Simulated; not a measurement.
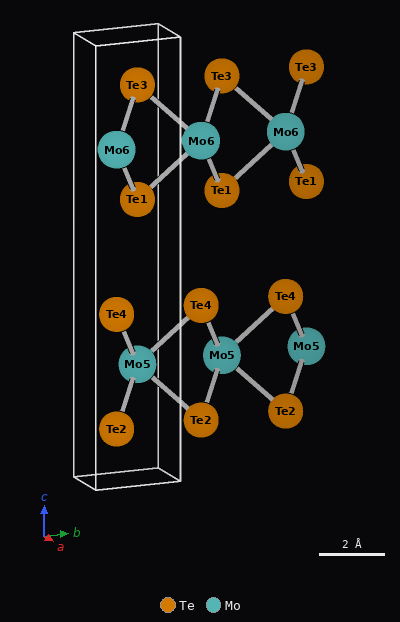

Fig. 1: The input geometry of the first run (ball-and-stick view of the cell of the calculation, repeated 1 × 3 × 1, seen slightly off an axis; atoms are numbered from 1 in the order of the input). An atom can appear more than once, as a periodic image. Near neighbours in the periodic cell (some may lie outside the picture): Te has 3 Mo at 2.72 Å; Mo has 6 Te at 2.72 Å.

# MoTe₂: a changed input and its effect

System: MoTe₂ (P6₃/mmc, 6 atoms in the cell).
Method of the first run: DFT PBE, scalar-relativistic, plane waves, PAW, spin-polarised.

The structure derives from an entry of the Crystallography Open Database. Text and figures count atoms from 1; the logs count them from 0 in places.

The input, the first run:
```yaml
crystal:
  lattice:
    - [3.5181997386, 0.0, 0.0]
    - [-1.7590998693, 3.0468503491, 0.0]
    - [0.0, 0.0, 13.9735999514]
  atoms:
    - { symbol: Te, position: [0.3333333333, 0.6666666667, 0.621] }
    - { symbol: Te, position: [0.6666666667, 0.3333333333, 0.121] }
    - { symbol: Te, position: [0.3333333333, 0.6666666667, 0.879] }
    - { symbol: Te, position: [0.6666666667, 0.3333333333, 0.379] }
    - { symbol: Mo, position: [0.3333333333, 0.6666666667, 0.25], spin: 2.0 }
    - { symbol: Mo, position: [0.6666666667, 0.3333333333, 0.75], spin: 2.0 }
basis:
  ecutwfc: 420
  ecutrho_ratio: 4
kpoints:
  mp_grid: { grid: [8, 8, 2] }
hamiltonian:
  xc: pbe
scf:
  occupations: { method: gaussian, width: 0.05 }
output:
  forces: true
  stress: true
  eigenvalues: true
  populations: true
magnetization:
  spin_polarized: true
```

Launched with:
```bash
dft run input.yaml --threads 4 --pin off --max-ram 8192MiB --backend cpu --events-out ev --progress --plain --runs-dir out
```

Hardware: 4 threads of Arm Neoverse V1, 24 GiB of memory available, shared host.

Output, shortened to warnings, some set-up lines, iterations and results (the first run):
```
WARN: the starting moments were not kept: the SCF closed with an absolute magnetisation of 4.2e-6 μB, where they sum to 4 μB in size (2 sites). That is at most 0.1 of that sum. Measured as dr2_m measures the in/out step, that magnetisation stands 9.3e-13 eV from none, at or under the dr2_threshold of 1.0e-7 eV: it is no larger than a step whose dr2_m would equal this threshold. The system may …
Basis set: ecut = 420 eV, 2909 PW (Γ), exchange–correlation on 48×48×192 points (8 copies of the dense FFT grid, shifted against one another)
Symmetry: 24 space group operations
k-points: 20 of 128
Initial density: superposition of atomic densities (chi_scale 0.1, normalization cell)
[...]
SCF iter   1: F=—  HF=-37835.408500 eV  |F-HF|=—  |Δ(HF+E_count)|=         —  Δρ=4.96e-2 (↑4.96e-2 ↓2.56e-2)  dr2=3.76e0  dr2_m=1.48e0  M=0.000 μB ∫|m|=0.562 μB  β_m=0.30  …
SCF iter   2: F=—  HF=-37834.235900 eV  |F-HF|=—  |Δ(HF+E_count)|=    1.17e0  Δρ=3.33e-2 (↑3.33e-2 ↓2.00e-2)  dr2=1.67e0  dr2_m=7.54e-1  M=0.000 μB ∫|m|=0.446 μB  β_m=0.60  …
SCF iter   3: F=—  HF=-37833.401736 eV  |F-HF|=—  |Δ(HF+E_count)|=   8.34e-1  Δρ=4.45e-3 (↑3.88e-3 ↓4.45e-3)  dr2=7.75e-2  dr2_m=1.36e-2  M=0.000 μB ∫|m|=0.146 μB  β_m=0.74  …
SCF iter   4: F=—  HF=-37833.391510 eV  |F-HF|=—  |Δ(HF+E_count)|=   1.02e-2  Δρ=9.52e-4 (↑9.52e-4 ↓6.72e-4)  dr2=4.65e-3  dr2_m=1.77e-4  M=0.000 μB ∫|m|=0.036 μB  β_m=0.87  …
SCF iter   5: F=—  HF=-37833.393431 eV  |F-HF|=—  |Δ(HF+E_count)|=   1.92e-3  Δρ=2.64e-4 (↑2.64e-4 ↓2.41e-4)  dr2=5.85e-4  dr2_m=5.20e-6  M=0.000 μB ∫|m|=0.006 μB  β_m=0.93  …
SCF iter   6: F=—  HF=-37833.393623 eV  |F-HF|=—  |Δ(HF+E_count)|=   1.92e-4  Δρ=9.99e-5 (↑9.99e-5 ↓9.09e-5)  dr2=9.61e-5  dr2_m=3.17e-7  M=0.000 μB ∫|m|=0.001 μB  β_m=0.97  …
SCF iter   7: F=—  HF=-37833.393685 eV  |F-HF|=—  |Δ(HF+E_count)|=   6.16e-5  Δρ=3.43e-5 (↑3.43e-5 ↓2.60e-5)  dr2=7.28e-6  dr2_m=2.12e-7  M=0.000 μB ∫|m|=0.001 μB  β_m=0.98  …
SCF iter   8: F=—  HF=-37833.393692 eV  |F-HF|=—  |Δ(HF+E_count)|=   7.33e-6  Δρ=1.13e-5 (↑1.13e-5 ↓8.80e-6)  dr2=5.95e-7  dr2_m=3.72e-8  M=0.000 μB ∫|m|=0.000 μB  β_m=0.99  …
SCF iter   9: F=—  HF=-37833.393693 eV  |F-HF|=—  |Δ(HF+E_count)|=   6.91e-7  Δρ=3.82e-6 (↑3.03e-6 ↓3.82e-6)  dr2=1.78e-7  dr2_m=4.61e-10  M=0.000 μB ∫|m|=0.000 μB  β_m=1.00  …
SCF iter  10: F=—  HF=-37833.393693 eV  |F-HF|=—  |Δ(HF+E_count)|=   3.69e-8  Δρ=8.83e-7 (↑8.83e-7 ↓8.82e-7)  dr2=5.35e-9  dr2_m=9.84e-12  M=0.000 μB ∫|m|=0.000 μB  β_m=0.93  …
SCF iter  11: F=-37833.393693 eV  HF=-37833.393693 eV  |F-HF|=1.18e-8  |Δ(HF+E_count)|=   4.72e-9  Δρ=8.82e-7 (↑8.06e-7 ↓8.82e-7)  dr2=1.30e-8  dr2_m=2.31e-12  M=0.000 μB …
SCF 1 converged in 11 iterations: F = -37833.393693 eV  dr2 = 1.30e-8
WARN: the starting moments were not kept: the SCF closed with an absolute magnetisation of 4.2e-6 μB, where they sum to 4 μB in size (2 sites). That is at most 0.1 of that sum. Measured as dr2_m measures the in/out step, that magnetisation stands 9.3e-13 eV from none, at or under the dr2_threshold …
SCF converged after 11 iterations
Magnetization: 0.0000 μB (46.0000 up, 46.0000 down)
Absolute magnetization: 0.0000 μB (∫|ρ↑−ρ↓|, with the PAW one-centre terms)
Spin contamination: 0.0000 ħ² per cell (⟨S²⟩ above its minimum at these occupations)
Per-site moments (μB) at R_I (Å): [(-2.986954956268732e-7, 1.120243706980417), (-2.9869549585805757e-7, 1.120243706980417), (-2.9869549564560413e-7, 1.1202437069804174), (-2.9869549587064125e-7, 1.120243706980417), (9.506975745904208e-7, 1.120243706980417), (9.506975743647252e-7, 1.120243706980417)]
Free energy (F): -37833.393693 eV
Harris-Foulkes:  -37833.393693 eV  (|F-HF|=1.18e-8)
Internal energy: -37833.393693 eV  (E = F + TS)
E sigma→0 (E₀):  -37833.393693 eV
Fermi energy:    12.875539 eV
--- Per-component energies (eV) ---
  E_band       = -1144.055908
  E_kinetic    = 1609.785009
  E_local      = -7394.340286  (includes V_loc(G=0)·N_el)
  E_nonlocal   = -952.598055
  E_hartree    = 4140.478247
  E_xc         = -866.130446
[...]
```

The input of the second run differs as follows (lines with − go, lines with + come):
```diff
-    - [3.5181997386, 0.0, 0.0]
-    - [-1.7590998693, 3.0468503491, 0.0]
-    - [0.0, 0.0, 13.9735999514]
+    - [3.520340771925, 2.888507552883e-11, 0.0]
+    - [-1.760170385988, 3.048704538451, 0.0]
+    - [0.0, 0.0, 13.95660793384]
-    - { symbol: Te, position: [0.3333333333, 0.6666666667, 0.621] }
-    - { symbol: Te, position: [0.6666666667, 0.3333333333, 0.121] }
-    - { symbol: Te, position: [0.3333333333, 0.6666666667, 0.879] }
-    - { symbol: Te, position: [0.6666666667, 0.3333333333, 0.379] }
-    - { symbol: Mo, position: [0.3333333333, 0.6666666667, 0.25], spin: 2.0 }
-    - { symbol: Mo, position: [0.6666666667, 0.3333333333, 0.75], spin: 2.0 }
+    - { symbol: Te, position: [0.3333333333333, 0.6666666666667, 0.6200035815145] }
+    - { symbol: Te, position: [0.6666666666667, 0.3333333333333, 0.1200035815145] }
+    - { symbol: Te, position: [0.3333333333333, 0.6666666666667, 0.8799964184855] }
+    - { symbol: Te, position: [0.6666666666667, 0.3333333333333, 0.3799964184855] }
+    - { symbol: Mo, position: [0.3333333333333, 0.6666666666667, 0.25], spin: 2.0 }
+    - { symbol: Mo, position: [0.6666666666667, 0.3333333333333, 0.75], spin: 2.0 }
+  convergence: { dr2_threshold: 1.0e-09 }
-  eigenvalues: true
-  populations: true
```

Predict how the results change.

With the same functional and potentials, the second run lies 0.7 meV per atom lower. The pressure goes from 2.93 to 2.15 GPa. The largest force goes from 0.174 to 0.008 eV/Å. The SCF takes 13 iterations against 11.

Output, shortened to warnings, some set-up lines, iterations and results (the second run):
```
Warning: output.stress: scf.convergence.dr2_threshold = 1e-9 eV is looser than the 6e-10 eV advised for a printed stress (1e-10 eV for each atom of the cell: 6). What an SCF threshold leaves in a stress goes as its square root, and in the free energy as the threshold itself, and one threshold admits the most on a small cell: of the crystals measured, under no hybrid functional and no lock of the …
WARN: the starting moments were not kept: the SCF closed with an absolute magnetisation of 1.5e-6 μB, where they sum to 4 μB in size (2 sites). That is at most 0.1 of that sum. Measured as dr2_m measures the in/out step, that magnetisation stands 1.1e-13 eV from none, at or under the dr2_threshold of 1.0e-9 eV: it is no larger than a step whose dr2_m would equal this threshold. The system may …
Basis set: ecut = 420 eV, 2909 PW (Γ), exchange–correlation on 48×48×192 points (8 copies of the dense FFT grid, shifted against one another)
Symmetry: 24 space group operations
k-points: 20 of 128
Initial density: superposition of atomic densities (chi_scale 0.1, normalization cell)
[...]
SCF iter   1: F=—  HF=-37835.388239 eV  |F-HF|=—  |Δ(HF+E_count)|=         —  Δρ=4.96e-2 (↑4.96e-2 ↓2.55e-2)  dr2=3.78e0  dr2_m=1.48e0  M=0.000 μB ∫|m|=0.570 μB  β_m=0.30  …
SCF iter   2: F=—  HF=-37834.236609 eV  |F-HF|=—  |Δ(HF+E_count)|=    1.15e0  Δρ=3.34e-2 (↑3.34e-2 ↓1.99e-2)  dr2=1.69e0  dr2_m=7.53e-1  M=0.000 μB ∫|m|=0.453 μB  β_m=0.60  …
SCF iter   3: F=—  HF=-37833.405720 eV  |F-HF|=—  |Δ(HF+E_count)|=   8.31e-1  Δρ=4.38e-3 (↑3.81e-3 ↓4.38e-3)  dr2=7.57e-2  dr2_m=1.30e-2  M=0.000 μB ∫|m|=0.147 μB  β_m=0.74  …
SCF iter   4: F=—  HF=-37833.395819 eV  |F-HF|=—  |Δ(HF+E_count)|=   9.90e-3  Δρ=9.56e-4 (↑9.56e-4 ↓6.62e-4)  dr2=4.59e-3  dr2_m=1.82e-4  M=0.000 μB ∫|m|=0.036 μB  β_m=0.87  …
SCF iter   5: F=—  HF=-37833.397661 eV  |F-HF|=—  |Δ(HF+E_count)|=   1.84e-3  Δρ=2.60e-4 (↑2.60e-4 ↓2.37e-4)  dr2=5.49e-4  dr2_m=5.28e-6  M=0.000 μB ∫|m|=0.006 μB  β_m=0.94  …
SCF iter   6: F=—  HF=-37833.397837 eV  |F-HF|=—  |Δ(HF+E_count)|=   1.76e-4  Δρ=9.90e-5 (↑9.90e-5 ↓8.85e-5)  dr2=9.58e-5  dr2_m=3.26e-7  M=0.000 μB ∫|m|=0.001 μB  β_m=0.97  …
SCF iter   7: F=—  HF=-37833.397896 eV  |F-HF|=—  |Δ(HF+E_count)|=   5.82e-5  Δρ=3.39e-5 (↑3.39e-5 ↓2.59e-5)  dr2=6.79e-6  dr2_m=2.21e-7  M=0.000 μB ∫|m|=0.001 μB  β_m=0.98  …
SCF iter   8: F=—  HF=-37833.397903 eV  |F-HF|=—  |Δ(HF+E_count)|=   6.96e-6  Δρ=1.06e-5 (↑1.06e-5 ↓8.66e-6)  dr2=4.99e-7  dr2_m=3.64e-8  M=0.000 μB ∫|m|=0.000 μB  β_m=0.99  …
SCF iter   9: F=—  HF=-37833.397903 eV  |F-HF|=—  |Δ(HF+E_count)|=   6.23e-7  Δρ=3.43e-6 (↑2.69e-6 ↓3.43e-6)  dr2=1.31e-7  dr2_m=4.73e-10  M=0.000 μB ∫|m|=0.000 μB  β_m=1.00  …
SCF iter  10: F=—  HF=-37833.397903 eV  |F-HF|=—  |Δ(HF+E_count)|=   3.39e-8  Δρ=8.10e-7 (↑8.10e-7 ↓7.91e-7)  dr2=3.54e-9  dr2_m=7.44e-12  M=0.000 μB ∫|m|=0.000 μB  β_m=0.92  …
SCF iter  11: F=—  HF=-37833.397903 eV  |F-HF|=—  |Δ(HF+E_count)|=   2.20e-9  Δρ=4.20e-7 (↑3.29e-7 ↓4.20e-7)  dr2=2.12e-9  dr2_m=3.94e-12  M=0.000 μB ∫|m|=0.000 μB  β_m=0.95  …
SCF iter  12: F=—  HF=-37833.397903 eV  |F-HF|=—  |Δ(HF+E_count)|=  3.86e-10  Δρ=1.30e-7 (↑1.30e-7 ↓6.68e-8)  dr2=9.33e-11  dr2_m=3.35e-12  M=0.000 μB ∫|m|=0.000 μB  β_m=0.97 …
SCF iter  13: F=-37833.397903 eV  HF=-37833.397903 eV  |F-HF|=1.46e-11  |Δ(HF+E_count)|=  2.91e-11  Δρ=3.98e-8 (↑3.98e-8 ↓2.13e-8)  dr2=1.73e-11  dr2_m=2.31e-13  M=0.000 μB …
SCF 1 converged in 13 iterations: F = -37833.397903 eV  dr2 = 1.73e-11
WARN: the starting moments were not kept: the SCF closed with an absolute magnetisation of 1.5e-6 μB, where they sum to 4 μB in size (2 sites). That is at most 0.1 of that sum. Measured as dr2_m measures the in/out step, that magnetisation stands 1.1e-13 eV from none, at or under the dr2_threshold …
SCF converged after 13 iterations
Magnetization: 0.0000 μB (46.0000 up, 46.0000 down)
Absolute magnetization: 0.0000 μB (∫|ρ↑−ρ↓|, with the PAW one-centre terms)
Spin contamination: 0.0000 ħ² per cell (⟨S²⟩ above its minimum at these occupations)
Per-site moments (μB) at R_I (Å): [(-1.0892225839558842e-7, 1.1238373329136997), (-1.0892225841386391e-7, 1.1238373329137), (-1.0892225844822969e-7, 1.1238373329137004), (-1.0892225844763077e-7, 1.1238373329136997), (3.3723509891172575e-7, 1.1238373329136997), (3.372350989631972e-7, …
Free energy (F): -37833.397903 eV
Harris-Foulkes:  -37833.397903 eV  (|F-HF|=1.46e-11)
Internal energy: -37833.397903 eV  (E = F + TS)
E sigma→0 (E₀):  -37833.397903 eV
Fermi energy:    12.863332 eV
--- Per-component energies (eV) ---
  E_band       = -1143.311626
  E_kinetic    = 1608.723457
  E_local      = -7310.433699  (includes V_loc(G=0)·N_el)
  E_nonlocal   = -952.729112
  E_hartree    = 4099.159136
[...]
```

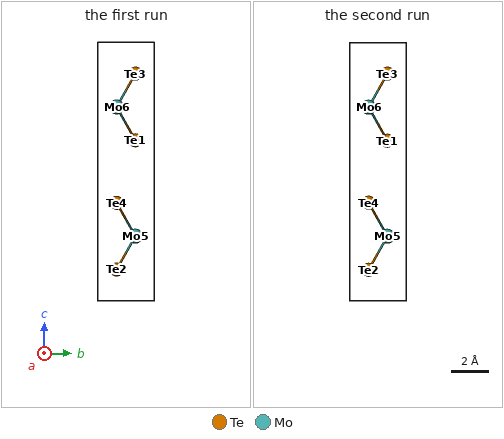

Fig. 2: The two input geometries at one scale (ball-and-stick view of the cell of the calculation, along the a axis). The largest moves relative to the cell, 0.014 Å, are those of Te1, Te2, Te3 and Te4. Mo stays in place. The drawn cell changes at constant volume: a = b 3.518 → 3.520 Å (+0.1 %), c 13.974 → 13.957 Å (−0.1 %). Among the contacts that change: Te1–Mo6 2.716 → 2.724 Å.

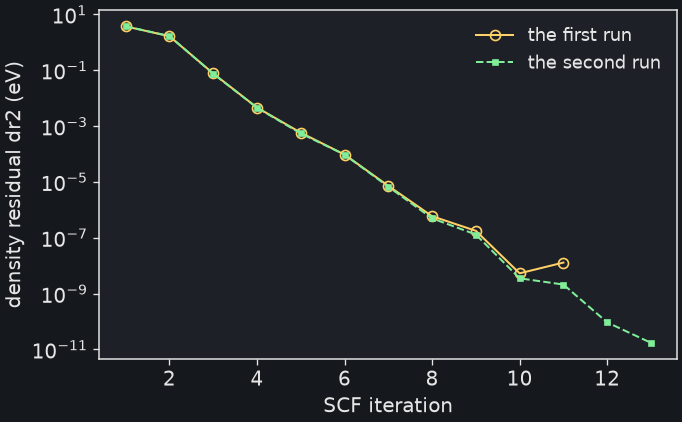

Fig. 3: Convergence of the two runs: density residual dr2 against the SCF iteration. The first run takes 11 iterations in all, and the second run takes 13.

The two runs side by side:

| quantity | the first run | the second run |
| --- | --- | --- |
| outcome | converged | converged |
| free energy per atom (eV) | −6305.5656 | −6305.5663 |
| gap on the mesh (eV) | 0.80 | – |
| net moment of the cell (μB) | 0.00 | 0.00 |
| absolute moment of the cell (μB) | 0.00 | 0.00 |
| pressure (GPa) | 2.93 | 2.15 |
| largest force (eV/Å) | 0.174 | 0.008 |
| SCF iterations | 11 | 13 |
| irreducible k-points | 20 | 20 |
| plane waves at Γ | 2909 | 2909 |
| wall time (shared host) | 8 s | 7.2 s |

For the first run: Warnings: starting moments were lost or changed. For the second run: Warnings: starting moments were lost or changed; the SCF threshold is looser than advised for the printed stress.
